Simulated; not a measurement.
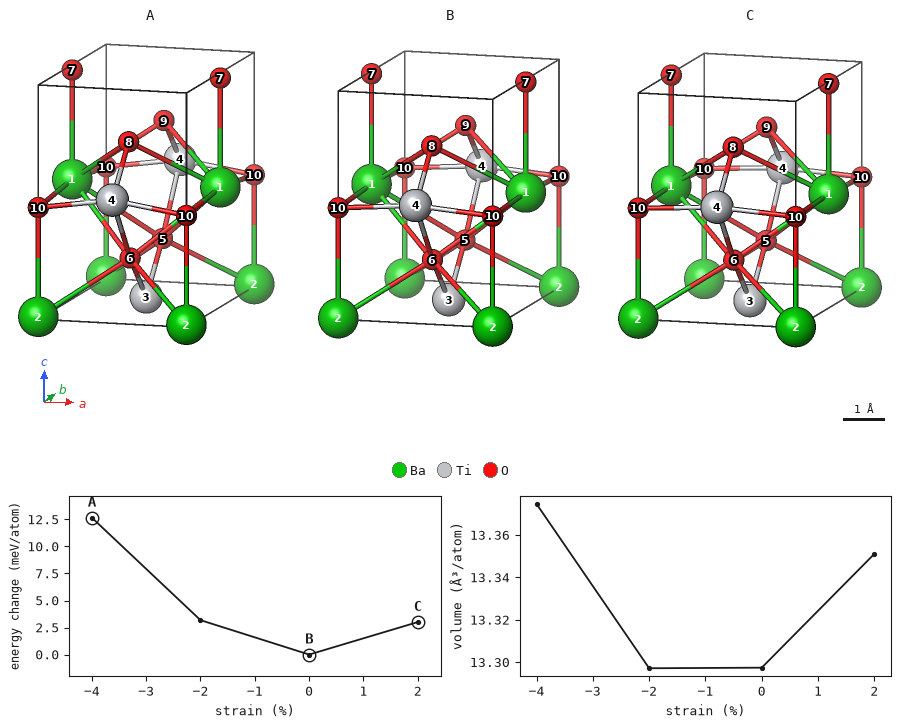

Members of a series of calculations on solid BaTiO3 (set up in Amm2), marked on the first curve. Style: ball-and-stick. Shown: the cell of the calculation, slightly off an axis.

Level of theory: DFT PBE+U, scalar-relativistic, plane waves, PAW. Settings: plane-wave cutoff 420 eV; k-point mesh 6 × 4 × 4; occupations gaussian; smearing width 0.02 eV; U Ti 4.0 eV; no spin polarisation.

Q: Which kind of strain is it, and how does the structure respond?

A: Uniaxial strain along a; b, c and atoms relaxed. A (strain −4.0 %): energy change 12.7 meV/atom, volume 13.37 Å³ per atom. B (strain 0.0 %): energy change 0.0 meV/atom, volume 13.30 Å³ per atom. C (strain 2.0 %): energy change 3.0 meV/atom, volume 13.35 Å³ per atom. The rest compares A with C. The drawn cell changes as follows: a 3.847 → 4.087 Å (+6.3 %), b 5.867 → 5.706 Å (−2.8 %), c 5.926 → 5.725 Å (−3.4 %); the volume changes by −0.2 %. Some distances before and after: Ba–O 3.163 → 2.932 Å, O–Ti 2.314 → 2.152 Å, O–Ti 1.945 → 2.048 Å.

Wall times with 10 atoms in the input, where recorded: PBE+U single point, 33 s; PBE+U cell relaxation (3 runs), 4.5 to 4.8 min each. They ran on one thread of Arm Neoverse V2. Each time covers all that its run computed. The hosts were shared, and the program was a development build.
